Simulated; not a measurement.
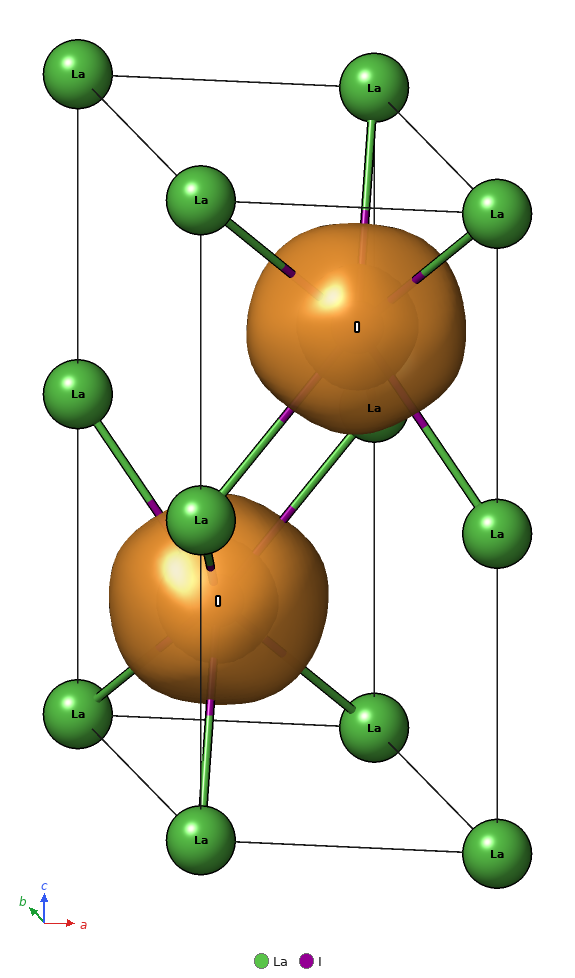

The picture shows: LaI. Isosurface of the electron localisation function at 0.6 (orange), seen at an oblique angle. Only the valence region is drawn (cores and ρ < 0.01 e/Å³ removed). Sticks mark near contacts.

Space group P6₃/mmc.

Computed with an electronic-structure code, DFT PBE, scalar-relativistic, plane waves, PAW.

In a PAW calculation such maps are meaningful between the atoms, not at the nuclei.

The calculation's input:

```
crystal:
  lattice:
    - [3.94225555, 0.0, 0.0]
    - [-1.97112778, 3.41409346, 0.0]
    - [0.0, 0.0, 9.74426686]
  atoms:
    - { symbol: La, position: [0.0, 0.0, 0.0] }
    - { symbol: La, position: [0.0, 0.0, 0.5] }
    - { symbol: I, position: [0.3333333333, 0.6666666667, 0.25] }
    - { symbol: I, position: [0.6666666667, 0.3333333333, 0.75] }
basis:
  ecutwfc: 420
kpoints:
  mp_grid: { grid: [9, 9, 4] }
hamiltonian:
  xc: pbe
scf:
  occupations: { method: gaussian, width: 0.05 }
output:
  forces: true
  stress: true
  eigenvalues: true
  write_density: true
  write_potential: true
  elf: true
  volumetric_format: npy
relax:
  adjacent_minimum: "off"
  f_tol: 0.005
  max_steps: 80
  cell: { stress_tol: 0.05 }
```

Launched as:

```sh
dft run input.yaml --threads 8 --pin off --max-ram 14336MiB --backend cpu --events-out ev --progress --plain --runs-dir out
```

Below, planes, directions and counts refer to the conventional cell (a = 3.99 Å, b = 3.99 Å, c = 9.68 Å, α = 90.00°, β = 90.00°, γ = 120.00°).

The fields are those of the run's last geometry, not of the input's.

What do the ELF domains correspond to?

Answer. At this value the surface marks out two regions wrapped around I (the valence shell of each), counted in one cell of 4 atoms. Regions shared between cells count once.

Values along the shortest contacts:
La–I (3.34 Å): the ELF is about 0.15 at the midpoint: no shared electron pair shows on this line.

Metal or insulator at this level of theory?

Answer. It has no gap at the Fermi level in this calculation.

Run time: the PBE cell relaxation behind this (4 atoms in its input) took 11 s of wall time on 8 threads of Arm Neoverse V1, with a peak memory of 0.68 GiB. The host was shared, and the program was a development build.
